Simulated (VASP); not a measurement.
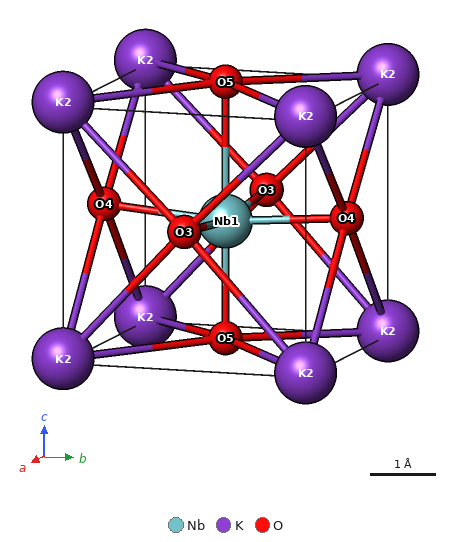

**Figure 1.** The input geometry (ball-and-stick view of the cell of the calculation, seen slightly off an axis; atoms are numbered from 1 in the order of the input).

Optical-spectrum calculation, with input and output: KNbO3 (part 1 of 4)

The run: optical-spectrum calculation of KNbO3 (P4mm, 5 atoms in the cell). Method and program: Kohn-Sham DFT of a periodic cell, r2SCAN, DFT+U, VASP PAW PBE potentials, recommended, no spin polarisation (VASP 6.6.1).

The structure derives from an entry of the Crystallography Open Database. It belongs to a series of runs on one base structure; here: volume scaled by 0.96.

## OSZICAR
```
N       E                     dE             d eps       ncg     rms          rms(c)
DAV:   1     0.347720000601E+03    0.34772E+03   -0.20842E+04  3520   0.952E+02
DAV:   2    -0.573532343086E+02   -0.40507E+03   -0.37905E+03  4012   0.334E+02
DAV:   3    -0.818732703796E+02   -0.24520E+02   -0.24101E+02  5864   0.752E+01
DAV:   4    -0.829357465555E+02   -0.10625E+01   -0.10486E+01  5176   0.119E+01
DAV:   5    -0.829566880830E+02   -0.20942E-01   -0.20932E-01  4808   0.190E+00    0.179E+01
DAV:   6    -0.603684960565E+02    0.22588E+02   -0.13835E+01  5632   0.307E+01    0.554E+00
DAV:   7    -0.582753953634E+02    0.20931E+01   -0.16717E+00  4564   0.780E+00    0.352E+00
DAV:   8    -0.625120948935E+02   -0.42367E+01   -0.81599E-01  4152   0.575E+00    0.104E+00
DAV:   9    -0.583188628008E+02    0.41932E+01   -0.59963E-01  3812   0.474E+00    0.704E-01
DAV:  10    -0.587915661729E+02   -0.47270E+00   -0.92761E-02  5208   0.168E+00    0.424E-01
DAV:  11    -0.588895975151E+02   -0.98031E-01   -0.66514E-03  4408   0.476E-01    0.295E-01
DAV:  12    -0.590301676520E+02   -0.14057E+00   -0.40104E-02  3652   0.126E+00    0.125E-01
DAV:  13    -0.590347933093E+02   -0.46257E-02   -0.38993E-03  4416   0.366E-01    0.657E-02
DAV:  14    -0.590363313042E+02   -0.15380E-02   -0.26884E-03  3800   0.339E-01    0.447E-02
DAV:  15    -0.590374096737E+02   -0.10784E-02   -0.64483E-04  4016   0.160E-01    0.152E-02
DAV:  16    -0.590374714629E+02   -0.61789E-04   -0.12317E-04  5320   0.692E-02    0.104E-02
DAV:  17    -0.590375157251E+02   -0.44262E-04   -0.18054E-05  4100   0.261E-02    0.651E-03
DAV:  18    -0.590375101271E+02    0.55980E-05   -0.41518E-06  4392   0.114E-02    0.153E-03
DAV:  19    -0.590375162395E+02   -0.61124E-05   -0.19676E-06  3832   0.889E-03    0.670E-04
DAV:  20    -0.590375174750E+02   -0.12355E-05   -0.60007E-07  3376   0.495E-03    0.357E-04
DAV:  21    -0.590375173820E+02    0.92940E-07   -0.79416E-08  2252   0.225E-03
   1 F= -.59037517E+02 E0= -.59037517E+02  d E =-.523504E-10
 imaginary and real dielectric function
```

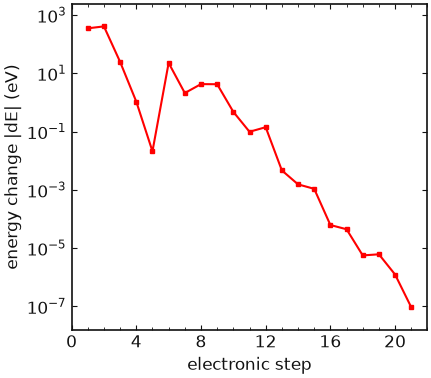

**Figure 2.** Convergence of the self-consistent field: energy change |dE| against the electronic step. It takes 21 electronic steps. The density is held fixed in the first few steps, and dE rises again when its update begins.

## Parts of OUTCAR
```
EDIFF = 1E-6
   ENCUT = 520
   ISIF = 2
   ISMEAR = -1
   LASPH = True
   LREAL = False
   METAGGA = R2SCAN
   NELM = 60
   PREC = Accurate

 ion  position               nearest neighbor table
   1  0.500  0.500  0.500-   5 1.83   4 1.98   3 1.98   4 1.98   3 1.98   5 2.18   2 3.39   2 3.39
                             2 3.39   2 3.39
   2  0.000  0.000  0.018-   3 2.75   4 2.75   3 2.75   4 2.75   5 2.79   5 2.79   5 2.79   5 2.79
                             4 2.87   3 2.87   4 2.87   3 2.87   1 3.39   1 3.39   1 3.39   1 3.39
   3  0.000  0.500  0.540-   1 1.98   1 1.98   2 2.75   2 2.75   2 2.87   2 2.87
   4  0.500  0.000  0.540-   1 1.98   1 1.98   2 2.75   2 2.75   2 2.87   2 2.87
   5  0.500  0.500  0.044-   1 1.83   1 2.18   2 2.79   2 2.79   2 2.79   2 2.79

  LATTYP: Found a simple tetragonal cell.
 ALAT       =     3.9419933796
 C/A-ratio  =     1.0167667668

  Lattice vectors:

 A1 = (   3.9419933796,   0.0000000000,   0.0000000000)
 A2 = (   0.0000000000,   3.9419933796,   0.0000000000)
 A3 = (   0.0000000000,   0.0000000000,   4.0080878632)

Analysis of symmetry for initial positions (statically):
=====================================================================
 Subroutine PRICEL returns:
 Original cell was already a primitive cell.

 Routine SETGRP: Setting up the symmetry group for a
 simple tetragonal supercell.

 Subroutine GETGRP returns: Found  8 space group operations
 (whereof  8 operations were pure point group operations)
 out of a pool of 16 trial point group operations.

The static configuration has the point symmetry C_4v.

Analysis of symmetry for dynamics (positions and initial velocities):
=====================================================================
 Subroutine PRICEL returns:
 Original cell was already a primitive cell.

 Routine SETGRP: Setting up the symmetry group for a
 simple tetragonal supercell.

 Subroutine GETGRP returns: Found  8 space group operations
 (whereof  8 operations were pure point group operations)
 out of a pool of 16 trial point group operations.

The dynamic configuration has the point symmetry C_4v.

 Subroutine INISYM returns: Found  8 space group operations
 (whereof  8 operations are pure point group operations),
 and found     1 'primitive' translations

----------------------------------------------------------------------------------------

                                     Primitive cell

  volume of cell :      62.2829

  direct lattice vectors                    reciprocal lattice vectors
     3.941993380  0.000000000  0.000000000     0.253678762  0.000000000  0.000000000
     0.000000000  3.941993380  0.000000000     0.000000000  0.253678762  0.000000000
     0.000000000  0.000000000  4.008087863     0.000000000  0.000000000  0.249495529

  length of vectors
     3.941993380  3.941993380  4.008087863     0.253678762  0.253678762  0.249495529

  position of ions in fractional coordinates (direct lattice)
     0.500000000  0.500000000  0.500000000
     0.000000000  0.000000000  0.018000000
     0.000000000  0.500000000  0.540000000
     0.500000000  0.000000000  0.540000000
     0.500000000  0.500000000  0.044000000

  ion indices of the primitive-cell ions
   primitive index   ion index
                 1           1
                 2           2
                 3           3
                 4           4
                 5           5

----------------------------------------------------------------------------------------

 KPOINTS: k-points

Automatic generation of k-mesh.
 Grid dimensions read from file:
 generate k-points for:    7    7    7

 Generating k-lattice:

  Cartesian coordinates                     Fractional coordinates (reciprocal lattice)
     0.036239823  0.000000000  0.000000000     0.142857143  0.000000000  0.000000000
     0.000000000  0.036239823  0.000000000     0.000000000  0.142857143  0.000000000
     0.000000000  0.000000000  0.035642218     0.000000000  0.000000000  0.142857143

  Length of vectors
     0.036239823  0.036239823  0.035642218

  Shift w.r.t. Gamma in fractional coordinates (k-lattice)
     0.000000000  0.000000000  0.000000000

 Subroutine IBZKPT returns following result:
 ===========================================

 Found     40 irreducible k-points:

 Following reciprocal coordinates:
            Coordinates               Weight
  0.000000  0.000000  0.000000      1.000000
  0.142857  0.000000  0.000000      4.000000
  0.285714  0.000000  0.000000      4.000000
  0.428571  0.000000  0.000000      4.000000
  0.142857  0.142857  0.000000      4.000000
  0.285714  0.142857  0.000000      8.000000
  0.428571  0.142857  0.000000      8.000000
  0.285714  0.285714  0.000000      4.000000
  0.428571  0.285714  0.000000      8.000000
  0.428571  0.428571  0.000000      4.000000
  0.000000  0.000000  0.142857      2.000000
  0.142857  0.000000  0.142857      8.000000
  0.285714  0.000000  0.142857      8.000000
  0.428571  0.000000  0.142857      8.000000
  0.142857  0.142857  0.142857      8.000000
  0.285714  0.142857  0.142857     16.000000
  0.428571  0.142857  0.142857     16.000000
  0.285714  0.285714  0.142857      8.000000
  0.428571  0.285714  0.142857     16.000000
  0.428571  0.428571  0.142857      8.000000
  0.000000  0.000000  0.285714      2.000000
  0.142857  0.000000  0.285714      8.000000
  0.285714  0.000000  0.285714      8.000000
  0.428571  0.000000  0.285714      8.000000
 [... further k-points ...]
   k-points           NKPTS =     40   k-points in BZ     NKDIM =     40   number of bands    NBANDS=     44
   number of dos      NEDOS =   1000   number of ions     NIONS =      5
   total plane-waves  NPLWV =  27000
   dimension x,y,z NGX =    30 NGY =   30 NGZ =   30
   dimension x,y,z NGXF=    60 NGYF=   60 NGZF=   60
   ions per type =               1   1   3
   NGX,Y,Z   is equivalent  to a cutoff of  12.65, 12.65, 12.44 a.u.
   NGXF,Y,Z  is equivalent  to a cutoff of  25.30, 25.30, 24.89 a.u.
 SYSTEM =  unknown system
   PREC   = accura    normal or accurate (medium, high low for compatibility)
   ISTART =      0    job   : 0-new  1-cont  2-samecut
   ICHARG =      2    charge: 1-file 2-atom 10-const
   ISPIN  =      1    spin polarized calculation?
   LNONCOLLINEAR =      F non collinear calculations
   LSORBIT =      F    spin-orbit coupling
   LASPH  =      T    aspherical Exc in radial PAW
   ENCUT  =  520.0 eV  38.22 Ry    6.18 a.u.   7.33  7.33  7.45*2*pi/ulx,y,z
   NELM   =     60;   NELMIN=  2; NELMDL= -5     # of ELM steps
   EDIFF  = 0.1E-05   stopping-criterion for ELM
   LREAL  =      F    real-space projection
   EDIFFG = 0.1E-04   stopping-criterion for IOM
   NSW    =      0    number of steps for IOM
   IBRION =     -1    ionic relax: 0-MD 1-quasi-New 2-CG
   NFREE  =      0    steps in history (QN), initial steepest desc. (CG)
   ISIF   =      2    stress and relaxation
   ISYM   =      2    0-nonsym 1-usesym 2-fastsym
   POTIM  = 0.5000    time-step for ionic-motion
   TEBEG  =    0.0;   TEEND  =   0.0 temperature during run
   PSTRESS=    0.0 pullay stress
   NELECT =      40.0000    total number of electrons
   NUPDOWN=      -1.0000    fix difference up-down
   EMIN   =  10.00;   EMAX   =-10.00  energy-range for DOS
   EFERMI =   0.00;   METHOD = LEGACY
   ISMEAR =    -1;   SIGMA  =   0.05  broadening in eV -4-tet -1-fermi 0-gaus
   EFERMI_NEDOS =   21; number of points for ismear=-14 and -15
   IALGO  =     38    algorithm
   IMIX   =      4    mixing-type and parameters
     AMIX     =   0.40;   BMIX     =  1.00
     AMIX_MAG =   1.60;   BMIX_MAG =  1.00
  volume/ion in A,a.u.               =      12.46        84.06
  Fermi-wavevector in a.u.,A,eV,Ry     =   1.412446  2.669136 27.143670  1.995003
  Thomas-Fermi vector in A             =   2.534194
   LORBIT       =      0    0 simple, 1 ext, 2 COOP (PROOUT), +10 PAW based schemes
 LDA+U is selected, type is set to LDAUTYPE =  2
   angular momentum for each species LDAUL =     2   -1   -1
   U (eV)           for each species LDAUU =   5.0  0.0  0.0
   J (eV)           for each species LDAUJ =   0.0  0.0  0.0
   METAGGA = R2SCAN    functional components
   LHFCALC =     F    Hartree Fock is set to
   AEXX    =    0.0000 exact exchange contribution
   IVDW    =     0    specifies the selected vdW correction
   LEPSILON=     F    determine dielectric tensor
   LRPA    =     F    only Hartree local field effects (RPA)
 non-spin polarized calculation
  energy-cutoff  :      520.00
  volume of cell :       62.28
 maximum number of plane-waves:      1707
 NGX is ok and might be reduce to    30
   NGX = 15   NGY = 15   NGZ = 15

atom =   1  type =  1  l = 2

 onsite density matrix

spin component  1

  0.1096  0.0000 -0.0000 -0.0000  0.0000
  0.0000  0.1232  0.0000 -0.0000 -0.0000
 -0.0000  0.0000  0.2469 -0.0000 -0.0000
 -0.0000 -0.0000 -0.0000  0.1232  0.0000
  0.0000 -0.0000 -0.0000  0.0000  0.2276

spin component  2

  0.1096  0.0000 -0.0000 -0.0000  0.0000
  0.0000  0.1232  0.0000 -0.0000 -0.0000
 -0.0000  0.0000  0.2469 -0.0000 -0.0000
 -0.0000 -0.0000 -0.0000  0.1232  0.0000
  0.0000 -0.0000 -0.0000  0.0000  0.2276

 occupancies and eigenvectors

  o =  0.1096  v =  1.0000  0.0000  0.0000  0.0000  0.0000  0.0000  0.0000  0.0000  0.0000  0.0000      0.0000  0.0000  0.0000  0.0000  0.0000  0.0000  0.0000  0.0000  0.0000  0.0000
  o =  0.1096  v =  0.0000  0.0000  0.0000  0.0000  0.0000  1.0000  0.0000  0.0000  0.0000  0.0000      0.0000  0.0000  0.0000  0.0000  0.0000  0.0000  0.0000  0.0000  0.0000  0.0000
  o =  0.1232  v =  0.0000  0.5015  0.0000 -0.8652 -0.0000  0.0000  0.0000  0.0000  0.0000  0.0000      0.0000  0.0000  0.0000  0.0000  0.0000  0.0000  0.0000  0.0000  0.0000  0.0000
  o =  0.1232  v =  0.0000  0.0000  0.0000  0.0000  0.0000  0.0000  0.5015  0.0000 -0.8652 -0.0000      0.0000  0.0000  0.0000  0.0000  0.0000  0.0000  0.0000  0.0000  0.0000  0.0000
  o =  0.1232  v =  0.0000 -0.8652 -0.0000 -0.5015  0.0000  0.0000  0.0000  0.0000  0.0000  0.0000      0.0000  0.0000  0.0000  0.0000  0.0000  0.0000  0.0000  0.0000  0.0000  0.0000
  o =  0.1232  v =  0.0000  0.0000  0.0000  0.0000  0.0000  0.0000 -0.8652 -0.0000 -0.5015  0.0000      0.0000  0.0000  0.0000  0.0000  0.0000  0.0000  0.0000  0.0000  0.0000  0.0000
  o =  0.2276  v =  0.0000  0.0000  0.0000  0.0000  0.0000  0.0000 -0.0000  0.0000  0.0000 -1.0000      0.0000  0.0000  0.0000  0.0000  0.0000  0.0000  0.0000  0.0000  0.0000  0.0000
  o =  0.2276  v =  0.0000 -0.0000  0.0000  0.0000 -1.0000  0.0000  0.0000  0.0000  0.0000  0.0000      0.0000  0.0000  0.0000  0.0000  0.0000  0.0000  0.0000  0.0000  0.0000  0.0000
  o =  0.2469  v =  0.0000  0.0000 -1.0000 -0.0000 -0.0000  0.0000  0.0000  0.0000  0.0000  0.0000      0.0000  0.0000  0.0000  0.0000  0.0000  0.0000  0.0000  0.0000  0.0000  0.0000
  o =  0.2469  v =  0.0000  0.0000  0.0000  0.0000  0.0000  0.0000  0.0000 -1.0000 -0.0000 -0.0000      0.0000  0.0000  0.0000  0.0000  0.0000  0.0000  0.0000  0.0000  0.0000  0.0000

 number of electron      40.0000002 magnetization

 Free energy of the ion-electron system (eV)
  ---------------------------------------------------
  ext. energy  EPLUGINS =         0.00000000
  ---------------------------------------------------
  free energy    TOTEN  =       -59.03751738 eV

  energy without entropy =      -59.03751738  energy(sigma->0) =      -59.03751738

 E-fermi :   4.4661     XC(G=0): -11.6181     alpha+bet :-13.2133

 val. band max:        3.3719361132   @ k =   0.4286   0.4286   0.4286
 cond. band min:       6.2174840437   @ k =   0.0000   0.0000   0.0000
 fundamental gap:      2.8455479305
 Fermi energy:         4.4661123533

 k-point     1 :       0.0000    0.0000    0.0000
  band No.  band energies     occupation
      1     -54.0519      2.00000
      2     -29.4689      2.00000
      3     -29.3127      2.00000
      4     -29.3127      2.00000
      5     -25.1040      2.00000
      6     -14.9486      2.00000
      7     -14.4534      2.00000
      8     -14.4377      2.00000
      9      -7.8981      2.00000
     10      -7.8935      2.00000
     11      -7.8935      2.00000
     12       0.9807      2.00000
     13       1.0017      2.00000
     14       1.0017      2.00000
     15       1.8053      2.00000
     16       1.8053      2.00000
     17       2.1592      2.00000
     18       2.3133      2.00000
     19       2.5191      2.00000
     20       2.5191      2.00000
     21       6.2175      0.00000
     22       6.7418      0.00000
     23       6.7418      0.00000
     24      10.0255      0.00000
     25      10.0601      0.00000
     26      10.9671      0.00000
     27      11.8786      0.00000
     28      12.0164      0.00000
     29      15.2443      0.00000
     30      15.2443      0.00000
     31      15.2862      0.00000
     32      20.1205      0.00000

 k-point     2 :       0.1429    0.0000    0.0000
  band No.  band energies     occupation
      1     -54.0513      2.00000
      2     -29.4679      2.00000
      3     -29.3448      2.00000
      4     -29.3116      2.00000
      5     -25.0978      2.00000
      6     -14.9035      2.00000
      7     -14.4450      2.00000
      8     -14.3092      2.00000
      9      -7.8904      2.00000
     10      -7.8850      2.00000
     11      -7.8668      2.00000
     12       0.4764      2.00000
     13       0.9550      2.00000
     14       0.9812      2.00000
     15       1.4741      2.00000
     16       1.7253      2.00000
     17       2.0977      2.00000
     18       2.1745      2.00000
     19       2.2627      2.00000
     20       2.3897      2.00000
     21       6.6829      0.00000
     22       6.8433      0.00000
     23       6.9943      0.00000
     24      10.0529      0.00000
     25      10.7687      0.00000
     26      11.4269      0.00000
     27      12.1808      0.00000
     28      12.2975      0.00000
     29      15.0969      0.00000
     30      15.3235      0.00000
     31      15.3738      0.00000
     32      19.8343      0.00000

 k-point     3 :       0.2857    0.0000    0.0000
  band No.  band energies     occupation
      1     -54.0500      2.00000
      2     -29.4656      2.00000
      3     -29.4157      2.00000
      4     -29.3093      2.00000
      5     -25.0840      2.00000
      6     -14.8888      2.00000
      7     -14.4342      2.00000
      8     -13.8944      2.00000
      9      -7.8720      2.00000
     10      -7.8656      2.00000
     11      -7.8071      2.00000
     12      -0.7751      2.00000
     13       0.8537      2.00000
     14       0.9368      2.00000
     15       1.1407      2.00000
     16       1.4208      2.00000
     17       1.7011      2.00000
     18       1.9043      2.00000
     19       1.9820      2.00000
     20       2.2342      2.00000
     21       6.8128      0.00000
     22       7.8714      0.00000
     23       7.9035      0.00000
     24      10.0470      0.00000
     25      11.7091      0.00000
     26      12.5078      0.00000
     27      12.9281      0.00000
     28      13.1788      0.00000
     29      14.7977      0.00000
     30      15.4894      0.00000
     31      15.5027      0.00000
     32      19.0085      0.00000

 k-point     4 :       0.4286    0.0000    0.0000
  band No.  band energies     occupation
      1     -54.0489      2.00000
      2     -29.4720      2.00000
      3     -29.4631      2.00000
      4     -29.3075      2.00000
      5     -25.0730      2.00000
      6     -14.9092      2.00000
      7     -14.4258      2.00000
      8     -13.4886      2.00000
      9      -7.8566      2.00000
     10      -7.8499      2.00000
     11      -7.7586      2.00000
     12      -1.7528      2.00000
     13       0.6837      2.00000
     14       0.9222      2.00000
     15       1.0656      2.00000
     16       1.1082      2.00000
     17       1.3127      2.00000
     18       1.7351      2.00000
     19       1.8980      2.00000
     20       2.1843      2.00000
     21       6.8683      0.00000
     22       8.7275      0.00000
     23       8.7974      0.00000
     24      10.0177      0.00000
     25      12.2821      0.00000
     26      13.1706      0.00000
     27      13.4952      0.00000
     28      14.3221      0.00000
     29      14.5895      0.00000
     30      15.5041      0.00000
     31      15.8305      0.00000
     32      17.7277      0.00000
```

The VASP run behind this (5 atoms in its input) took 6.6 min (wall time) on one MPI rank of AMD EPYC 7R13 (Zen 3). Launch command: `mpirun -np 1 vasp_std > vasp.out`. The host was shared with other jobs.
